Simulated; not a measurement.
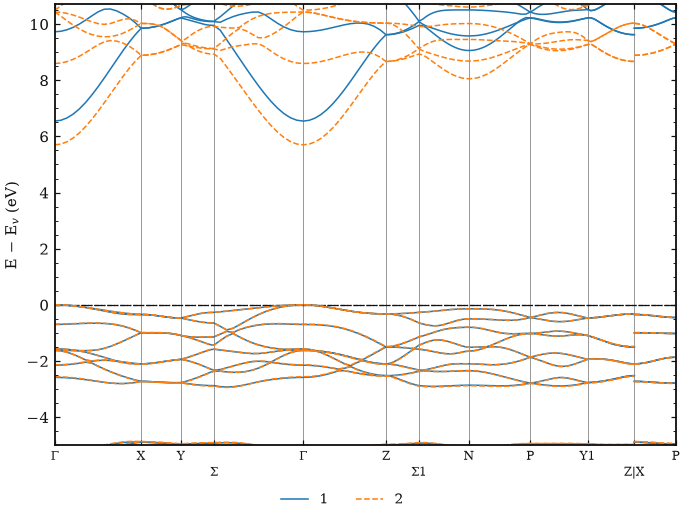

Band structures of SiO2, space group I-42d (No. 122), 6 atoms in the primitive cell (a = 4.955 Å, c = 7.311 Å (tetragonal axes)), by two methods on the same cell. Each is counted from its own valence-band top.

Q: Which curve is which? The methods: LDA, r2SCAN.

A: 1 is r2SCAN; 2 is LDA. r2SCAN gives a gap of 6.55 eV along the path and LDA gives a gap of 5.70 eV along the path.

Settings. r2SCAN: built-in PAW, no spin polarisation, no spin-orbit coupling, 8×8×8 k mesh, 500 eV cutoff, Fermi-Dirac smearing of 0.05 eV. LDA: built-in PAW, no spin polarisation, no spin-orbit coupling, 8×8×8 k mesh, 420 eV cutoff, Fermi-Dirac smearing of 0.05 eV.

In reduced coordinates of the cell that was run, X is (0, 0, 0.5), Y is (−0.23, 0.23, 0.5), Σ is (−0.365, 0.365, 0.365), Z is (0.5, 0.5, −0.5), Σ1 is (0.365, 0.635, −0.365), N is (0, 0.5, 0), P is (0.25, 0.25, 0.25) and Y1 is (0.5, 0.5, −0.23). Bands are joined in order of energy. The PAW data sets were made with another functional. LDA, GGA and most meta-GGA functionals understate gaps. The usual form of SiO2 is α-quartz.

Wall-clock times with 6 atoms in the input: LDA band structure, 31 s on one thread of Intel Xeon at 2.3 GHz; r2SCAN band structure, 38 s on 2 threads of Arm Neoverse V1. The times give a sense of scale, and aren't a controlled comparison. The hosts were shared with other jobs. The program was a development build.
